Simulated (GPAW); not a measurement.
# BaF2 (Frankdicksonite) (Fm-3m) in GPAW: notebook

One crystal, BaF2 (Frankdicksonite), is run at these levels: HSE06, PBE0; tasks: single point.

Everything below comes from runs of GPAW 26.7.0. Logs are shortened: lines on timing, memory, paths and dates and some standing lists are left out, and cuts for length are marked. The log counts tension as positive stress, the text compression.

## 1. Starting point

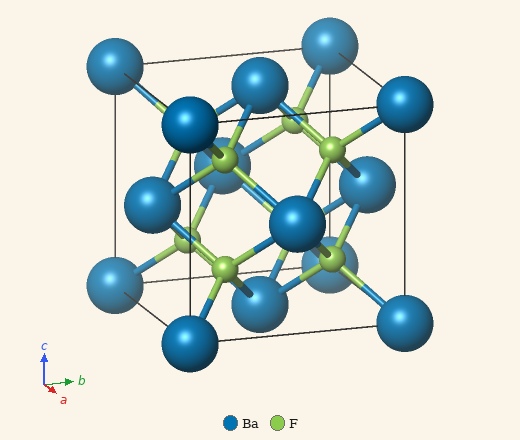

The structure, seen slightly off an axis (barium blue, fluorine green).

## 2. Single point, HSE06

File run.py:

```python
from ase import Atoms
from ase.dft.bandgap import bandgap
from ase.io import write
from ase.parallel import parprint
from gpaw import GPAW, PW

atoms = Atoms(['Ba', 'F', 'F'],
              cell=[[0.0, 3.10005, 3.10005],
                    [3.10005, 0.0, 3.10005],
                    [3.10005, 3.10005, 0.0]],
              scaled_positions=[[0.0, 0.0, 0.0],
                                [0.75, 0.75, 0.75],
                                [0.25, 0.25, 0.25]],
              pbc=True)

calc = GPAW(mode=PW(600),
            xc='HSE06',
            kpts={'size': (3, 3, 3), 'gamma': True},
            occupations={'name': 'fermi-dirac', 'width': 0.05},
            nbands=18,
            convergence={'density': 1e-05, 'energy': 1e-05},
            maxiter=60,
            txt='gpaw.txt')
atoms.calc = calc
energy = atoms.get_potential_energy()
forces = atoms.get_forces()
calc.write('gs.gpw')
write('result.traj', atoms)
parprint(f'Energy: {energy:.6f} eV')
parprint('Forces (eV/A):')
parprint(forces.round(4))
parprint('Fermi level:', round(calc.get_fermi_level(), 4), 'eV')
parprint(f'Gap: {bandgap(calc)[0]:.4f} eV, direct: {bandgap(calc, direct=True)[0]:.4f} eV')
```

Potentials or basis: GPAW PAW data sets (gpaw-data 1.2.1), pw.

Started as:

```bash
> OMP_NUM_THREADS=1 mpirun -n 4 gpaw python run.py
```

gpaw.txt:

```text
__  _  _
 | _ |_)|_||  |
 |__||  | ||/\| - 26.7.0

Input parameters:
  mode=PW(ecut=600.0),
  convergence={'density': 1e-05, 'energy': 1e-05},
  kpts=MonkhorstPack(size=(3, 3, 3), gamma=True),
  maxiter=60,
  nbands=18,
  occupations=Occupations(name='fermi-dirac', width=0.05),
  xc=XC(name='HSE06')

Diagonalizing LCAO Hamiltonian
Converting LCAO to pw mode

                     F

            F

       Ba

Atoms  # Å, Bohr magnetons
|   | symbol |        x |        y |        z |    initial magnetic moments |
|---|--------|----------|----------|----------|-----------------------------|
| 0 |     Ba | 0.000000 | 0.000000 | 0.000000 | ( 0.0000,  0.0000,  0.0000) |
| 1 |      F | 4.650075 | 4.650075 | 4.650075 | ( 0.0000,  0.0000,  0.0000) |
| 2 |      F | 1.550025 | 1.550025 | 1.550025 | ( 0.0000,  0.0000,  0.0000) |

Unit cell  # Å
| periodic |        x |        y |        z |  lengths |    angles |
|----------|----------|----------|----------|----------|-----------|
|      yes | 0.000000 | 3.100050 | 3.100050 | 4.384133 | 60.000000 |
|      yes | 3.100050 | 0.000000 | 3.100050 | 4.384133 | 60.000000 |
|      yes | 3.100050 | 3.100050 | 0.000000 | 4.384133 | 60.000000 |

Number of symmetries: 48
Symmetry operations  # r_c * U_cc + t_c -> r_c
|    | kind |            matrix            |
|----|------|------------------------------|
|  0 |  σ   |  1, 0, 0,  1, 0,-1,  1,-1, 0 |
|  1 |  C2  |  1, 0, 0,  1,-1, 0,  1, 0,-1 |
|  2 |  E   |  1, 0, 0,  0, 1, 0,  0, 0, 1 |
|  3 |  σ   |  1, 0, 0,  0, 0, 1,  0, 1, 0 |
|  4 |  C4  |  1, 0,-1,  1, 0, 0,  1,-1, 0 |
|  5 |  S6  |  1, 0,-1,  1,-1, 0,  1, 0, 0 |
|  6 |  σ   |  1, 0,-1,  0, 1,-1,  0, 0,-1 |
|  7 |  C3  |  1, 0,-1,  0, 0,-1,  0, 1,-1 |
|  8 |  S6  |  1,-1, 0,  1, 0, 0,  1, 0,-1 |
|  9 |  C4  |  1,-1, 0,  1, 0,-1,  1, 0, 0 |
| 10 |  C3  |  1,-1, 0,  0,-1, 1,  0,-1, 0 |
| 11 |  σ   |  1,-1, 0,  0,-1, 0,  0,-1, 1 |
| 12 |  σ   |  0, 1, 0,  1, 0, 0,  0, 0, 1 |
| 13 |  C4  |  0, 1, 0,  0, 1,-1, -1, 1, 0 |
| 14 |  C3  |  0, 1, 0,  0, 0, 1,  1, 0, 0 |
| 15 |  S6  |  0, 1, 0, -1, 1, 0,  0, 1,-1 |
| 16 |  C2  |  0, 1,-1,  1, 0,-1,  0, 0,-1 |
| 17 |  σ   |  0, 1,-1,  0, 1, 0, -1, 1, 0 |
| 18 |  S4  |  0, 1,-1,  0, 0,-1,  1, 0,-1 |
| 19 |  C4  |  0, 1,-1, -1, 1, 0,  0, 1, 0 |
| 20 |  C3  |  0, 0, 1,  1, 0, 0,  0, 1, 0 |
| 21 |  σ   |  0, 0, 1,  0, 1, 0,  1, 0, 0 |
| 22 |  S6  |  0, 0, 1,  0,-1, 1, -1, 0, 1 |
| 23 |  C4  |  0, 0, 1, -1, 0, 1,  0,-1, 1 |
| 24 |  S4  |  0, 0,-1,  1, 0,-1,  0, 1,-1 |
| 25 |  C3  |  0, 0,-1,  0, 1,-1,  1, 0,-1 |
| 26 |  C2  |  0, 0,-1,  0,-1, 0, -1, 0, 0 |
| 27 |  S6  |  0, 0,-1, -1, 0, 0,  0,-1, 0 |
| 28 |  S4  |  0,-1, 1,  1,-1, 0,  0,-1, 0 |
| 29 |  C4  |  0,-1, 1,  0, 0, 1, -1, 0, 1 |
| 30 |  C2  |  0,-1, 1,  0,-1, 0,  1,-1, 0 |
| 31 |  σ   |  0,-1, 1, -1, 0, 1,  0, 0, 1 |
| 32 |  C3  |  0,-1, 0,  1,-1, 0,  0,-1, 1 |
| 33 |  S6  |  0,-1, 0,  0, 0,-1, -1, 0, 0 |
| 34 |  S4  |  0,-1, 0,  0,-1, 1,  1,-1, 0 |
| 35 |  C2  |  0,-1, 0, -1, 0, 0,  0, 0,-1 |
| 36 |  C2  | -1, 1, 0,  0, 1, 0,  0, 1,-1 |
| 37 |  S6  | -1, 1, 0,  0, 1,-1,  0, 1, 0 |
| 38 |  S4  | -1, 1, 0, -1, 0, 1, -1, 0, 0 |
| 39 |  C3  | -1, 1, 0, -1, 0, 0, -1, 0, 1 |
| 40 |  S6  | -1, 0, 1,  0, 0, 1,  0,-1, 1 |
| 41 |  C2  | -1, 0, 1,  0,-1, 1,  0, 0, 1 |
| 42 |  C3  | -1, 0, 1, -1, 1, 0, -1, 0, 0 |
| 43 |  S4  | -1, 0, 1, -1, 0, 0, -1, 1, 0 |
| 44 |  C2  | -1, 0, 0,  0, 0,-1,  0,-1, 0 |
| 45 |  i   | -1, 0, 0,  0,-1, 0,  0, 0,-1 |
| 46 |  σ   | -1, 0, 0, -1, 1, 0, -1, 0, 1 |
| 47 |  C2  | -1, 0, 0, -1, 0, 1, -1, 1, 0 |

BZ-sampling:
  Number of BZ points: 27
  Number of IBZ points: 4

  Monkhorst-Pack size: [3, 3, 3]
  Monkhorst-Pack shift: [0, 0, 0]

K-points  # in reciprocal-cell coordinates
|   |                                coordinates |     weight |
|---|--------------------------------------------|------------|
| 0 | (  0.00000000,   0.00000000,   0.00000000) | 0.03703704 |
| 1 | (  0.33333333,   0.33333333,  -0.33333333) | 0.44444444 |
| 2 | (  0.33333333,   0.33333333,   0.00000000) | 0.22222222 |
| 3 | (  0.33333333,   0.33333333,   0.33333333) | 0.29629630 |

Plane wave coefficients: 2006
Cutoff: 600.0 eV

Spin-components: 1 (collinear spins)
Bands:           18
Projectors:      16
Spin-degeneracy: 2
Datatype:        complex128

Parallelization:
  kpt:    4
  domain: 1
  band:   1

Density:
  Valence electrons: 24.0
  Components: 1
  Grid points: [25 25 25]
  Charge: 0.0  # |e|

Potential:
  Grid points: [25 25 25]

species:
  Ba:
    name:    Barium
    Z:       56.0
    valence: 10
    core:    46
    charge:  0.0  # [|e|]
    compensation charges:
      type: gauss
      rc: 0.37  # [Å]
      lmax: 2
    cutoffs:
      filter: 2.06  # [Å]
      core: 2.33  # [Å]
    projectors
    | kind |    occ | energy [eV] | rcut [Å] |
    |------|--------|-------------|----------|
    |   5s |  2.000 |     -33.644 |    1.164 |
    |   6s |  2.000 |      -3.229 |    1.164 |
    |   5p |  6.000 |     -18.744 |    1.164 |
    |    p |        |       0.000 |    1.164 |
    |    d |        |       0.000 |    1.164 |
    |    d |        |      27.211 |    1.164 |

    Using partial waves for Ba as LCAO basis

  F:
    name:    Fluorine
    Z:       9.0
    valence: 7
    core:    2
    charge:  0.0  # [|e|]
    compensation charges:
      type: gauss
      rc: 0.20  # [Å]
      lmax: 2
    cutoffs:
      filter: 1.14  # [Å]
      core: 0.74  # [Å]
    projectors
    | kind |    occ | energy [eV] | rcut [Å] |
    |------|--------|-------------|----------|
    |   2s |  2.000 |     -29.898 |    0.635 |
    |   2p |  5.000 |     -11.110 |    0.635 |
    |    s |        |      -2.687 |    0.635 |
    |    p |        |      16.102 |    0.635 |
    |    d |        |       0.000 |    0.635 |

    Using partial waves for F as LCAO basis

Reference energy: -226706.004082  # eV

eigensolver:
  PPCG
  Converge bands: occupied
  niter=2

density mixing:
  MSR1-Mixer
  Pratt-step length: 0.05
  Maximum mixing coefficient: 0.75
  Old densities: 10
  SVD Regularization: 0.005
  Good broyden scale: 1.0
  Trust region scale: 1.0
  Backstep threshold: 4.0
  History deletion threshold: 6.0
  Fourier metric: weight=20.0, sigma=0.015

occupation numbers:
  Fermi-Dirac:
    width: 0.0500  # eV

poisson solver:
  ecut: 4800.0  # eV

xc functional:
  name: HYB_GGA_XC_HSE06 with 2 nearest neighbor stencil

convergence criteria:
- Maximum integral of absolute [dens]ity change: 1e-05 electrons / valence electron
- Maximum [total energy] change in last 3 cyles: 1e-05 eV / valence electron
- Maximum integral of absolute [eigenst]ate change: 4e-08 eV^2 / valence electron
maximum number of iterations: 60

IBZ(<points: 4, symmetries: 48>)
Occupied bands: 12
SCF iterations
|iter     | |      energy | eigst |  dens |
|---------|-|-------------|-------|-------|
|iter:   1| |-1479.931555 | -0.23 |       |
|iter:   2| |  -39.050339 | +0.15 | -0.81 |
|iter:   3| |  -39.249564 | -0.77 | -1.08 |
|iter:   4| |  -38.977471 | -1.00 | -1.22 |
|iter:   5| |  -39.073985 | -1.28 | -1.42 |
|iter:   6| |  -39.034924 | -3.41 | -1.48 |
|iter:   7| |  -38.983673 | -1.58 | -1.65 |
|iter:   8| |  -38.993919 | -3.20 | -2.20 |
|iter:   9| |  -38.996318 | -2.92 | -2.57 |
|iter:  10| |  -38.994887 | -4.83 | -2.40 |
|iter:  11| |  -38.993137 | -3.40 | -2.54 |
|iter:  12| |  -38.993488 | -5.61 | -2.96 |
|iter:  13| |  -38.993372 | -5.47 | -3.02 |
|iter:  14| |  -38.993211 | -4.15 | -3.08 |
|iter:  15| |  -38.993244c| -5.17 | -4.21 |
|iter:  16| |  -38.993240c| -6.71 | -3.84 |
|iter:  17| |  -38.993239c| -6.27 | -4.10 |
|iter:  18| |  -38.993239c| -7.05 | -4.82 |
|iter:  19| |  -38.993239c| -9.86c| -5.12c|

Converged in 19 steps
Energy contributions relative to reference atoms: (reference = -226706.004082)

Energy contributions:
  Kinetic:          11.375987
  Coulomb:          -9.646983
  Zero:             -0.031416
  External:          0.000000
  Xc:             1414.649492
  Entropy:          -0.000000
  Spinorbit:         0.000000
  Hybrid_Xc_Cc:     -1367.183675
  Hybrid_Xc_Vc:       -15.928765
  Hybrid_Xc_Vv:       -72.227878
  ----------------------------
  Free energy:     -38.993239
  Extrapolated:    -38.993239

dipole moment: (-37.439070, -37.439070, -37.439070)  # |e|*Ang

Fermi level: 4.025
Eigenvalues  # (at kpt = [0.000, 0.000, 0.000])
| band index |      eig [eV] | occ [0-2] |
|------------|---------------|-----------|
|          0 |       -23.662 |     2.000 |
|        ... |               |           |
|          4 |        -7.391 |     2.000 |
|          5 |        -7.391 |     2.000 |
|          6 |        -1.293 |     2.000 |
|          7 |        -1.293 |     2.000 |
|          8 |        -1.293 |     2.000 |
|          9 |         0.187 |     2.000 |
|         10 |         0.187 |     2.000 |
|         11 |         0.187 |     2.000 |
|         12 |         8.987 |     0.000 |
|         13 |        11.589 |     0.000 |
|         14 |        11.589 |     0.000 |
|         15 |        13.966 |     0.000 |
|         16 |        13.966 |     0.000 |
|         17 |        13.966 |     0.000 |

Gap: 8.780 eV
Transition (v -> c):
  (s=0, k=2, n=11, [0.33, 0.33, 0.00]) -> (s=0, k=0, n=12, [0.00, 0.00, 0.00])
Direct/indirect transitions are different
Direct gap: 8.800 eV
Transition at: (s=0, k=0, n=11, [0.00, 0.00, 0.00])

Forces  # eV/Ang
|        x |        y |        z |
|----------|----------|----------|
|  0.00000 |  0.00000 |  0.00000 |  # Ba   0
| -0.00000 | -0.00000 | -0.00000 |  # F    1
|  0.00000 |  0.00000 |  0.00000 |  # F    2

# Writing to gs.gpw (mode='')
```

Wall time 5.6 min (4 MPI ranks of Arm Neoverse V1, shared host); peak memory 0.21 GiB.

Results:

```yaml
Free_energy: -38.9932 eV
Band_gap_on_the_k_mesh: 8.78 eV, indirect (least direct gap 8.80 eV)
```

Levels at points of the mesh, in eV from the valence-band top:
```csv
k point,band 9,band 10,band 11,band 12,band 13,band 14
"(0.00, 0.00, 0.00)",-1.50,-0.02,-0.02,-0.02,8.78,11.38
```

Caveat: the k mesh is coarse (spacing up to 0.59 Å⁻¹), so the values aren't converged, least of all with exact exchange; exact exchange converges slowly with the k mesh, and this mesh is small; the PAW data sets were made with another functional, which shifts forces and pressure a little; spin-orbit coupling is left out, which moves the levels of the heavy elements; an odd mesh through Γ misses points on the zone boundary, where band edges often lie.

## 3. Single point, PBE0

File run.py:

```python
from ase.dft.bandgap import bandgap
from ase.io import read, write
from ase.parallel import parprint
from gpaw import GPAW, PW

atoms = read('POSCAR')

calc = GPAW(mode=PW(600),
            xc='PBE0',
            kpts={'size': (3, 3, 3), 'gamma': True},
            occupations={'name': 'fermi-dirac', 'width': 0.05},
            nbands=18,
            convergence={'density': 1e-05, 'energy': 1e-05},
            maxiter=60,
            txt='gpaw.txt')
atoms.calc = calc
energy = atoms.get_potential_energy()
forces = atoms.get_forces()
calc.write('gs.gpw')
write('result.traj', atoms)
parprint(f'Energy: {energy:.6f} eV')
parprint('Forces (eV/A):')
parprint(forces.round(4))
parprint('Fermi level:', round(calc.get_fermi_level(), 4), 'eV')
parprint(f'Gap: {bandgap(calc)[0]:.4f} eV, direct: {bandgap(calc, direct=True)[0]:.4f} eV')
```

File POSCAR:

```
BaF2
1.0
    0.0000000000      3.1000500000      3.1000500000
    3.1000500000      0.0000000000      3.1000500000
    3.1000500000      3.1000500000      0.0000000000
Ba F
1 2
Direct
    0.0000000000      0.0000000000      0.0000000000
    0.7500000000      0.7500000000      0.7500000000
    0.2500000000      0.2500000000      0.2500000000
```

Potentials or basis: GPAW PAW data sets (gpaw-data 1.2.1), pw.

Started as:

```bash
> OMP_NUM_THREADS=1 mpirun -n 4 gpaw python run.py
```

Wall time 6.7 min (4 MPI ranks of Arm Neoverse V1, shared host); peak memory 0.21 GiB.

Results (log left out):

```
Free energy            : -20.5898 eV
Band gap on the k mesh : 9.56 eV, indirect (least direct gap 9.58 eV)
```

Levels at points of the mesh, in eV from the valence-band top:
```tsv
k point	band 8	band 9	band 10	band 11	band 12	band 13	band 14
(0.00, 0.00, 0.00)	-1.50	-1.50	-0.02	-0.02	-0.02	9.56	12.19
```

Caveat: the k mesh is coarse (spacing up to 0.59 Å⁻¹), so the values aren't converged, least of all with exact exchange; exact exchange converges slowly with the k mesh, and this mesh is small; the PAW data sets were made with another functional, which shifts forces and pressure a little; spin-orbit coupling is left out, which moves the levels of the heavy elements; an odd mesh through Γ misses points on the zone boundary, where band edges often lie.
